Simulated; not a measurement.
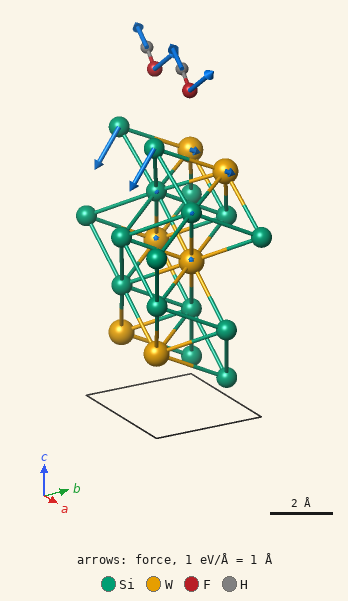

Starting geometry of a slab of composition Si$_{6}$HW$_{3}$F (cut from the I4/mmm phase) with the computed forces as blue arrows. A ball-and-stick model of the 2 × 1 repeat of the cell, outlined in the plane, without the vacuum, seen slightly off an axis.

Case: HF put at a bridge Si-W site. The slab is the (1 0 1) face of Si2W with HF on it. 4 atoms are held fixed.

Computed with an electronic-structure code, DFT PBEsol, scalar-relativistic, plane waves, PAW.

Input file:
```yaml
crystal:
  lattice:
    - [3.2024995635, 0.0, 0.0]
    - [-1.6012497817, 4.2232001595, 0.0]
    - [0.0, 0.0, 27.4592506126]
  atoms:
    - { symbol: Si, position: [0.4301706655, 0.8603413311, 0.3095495984] }
    - { symbol: W, position: [0.1437589316, 0.2875178631, 0.3456484327] }
    - { symbol: Si, position: [0.8573471976, 0.7146943951, 0.381747267] }
    - { symbol: Si, position: [0.573929597, 0.1478591941, 0.417468726] }
    - { symbol: W, position: [0.2864726649, 0.5728754144, 0.4534871383] }
    - { symbol: Si, position: [0.0007512549, 0.0014566059, 0.4900624828] }
    - { symbol: Si, position: [0.7148788123, 0.4290563272, 0.5271872302] }
    - { symbol: W, position: [0.4249674016, 0.8495558663, 0.5588355055] }
    - { symbol: Si, position: [0.1348209277, 0.2685091655, 0.5939627089] }
    - { symbol: F, position: [1.2798941646, 0.5590325159, 0.6602427406] }
    - { symbol: H, position: [1.0472532985, 0.5620665614, 0.6802724205] }
basis:
  ecutwfc: 420
kpoints:
  mp_grid: { grid: [10, 7, 1] }
hamiltonian:
  xc: pbesol
scf:
  occupations: { method: gaussian, width: 0.1 }
output:
  forces: true
  eigenvalues: true
relax:
  adjacent_minimum: "off"
  f_tol: 0.03
  max_steps: 70
  constraints: [{ sites: [0, 1, 2, 3] }]
efield:
  axis: 3
  dipole_correction: true
  ramp_width: 0.04
```

Launched with:
```bash
dft run input.yaml --threads 2 --pin off --max-ram 5120MiB --backend cpu --events-out ev --progress --plain --runs-dir out
```

Question: What follows when this structure is relaxed?

Answer: It isn't relaxed: the largest force vector, on Si9, is 1.60 eV/Å. The final displacements have little in common with the starting forces (cosine between the two patterns 0.28). After 17 geometry steps the energy has fallen by 0.724 eV per cell of the calculation. Largest force component left free by the constraints: 1.4 eV/Å at the start, 0.0098 eV/Å at the end. The forces were under the threshold at step 11 (counted from 0), but the run went on from there. The atom that moves furthest is F10 (1.61 Å at 34° to the normal (+c side)). Largest moves by element: F 1.61 Å, H 1.09 Å. Si and W stay in place. The cell stays as it was. Some distances before and after: Si9–F10 2.195 → 3.204 Å, F10–H11 0.930 → 0.941 Å. Cost: 5.5 min on 2 threads of Intel(R) Xeon(R) 6975P-C (Granite Rapids) (shared host), peak memory 0.94 GiB.

Limits of the set-up: the periodic images lie only 3.2 Å apart, so the values are limited by the cell's size.
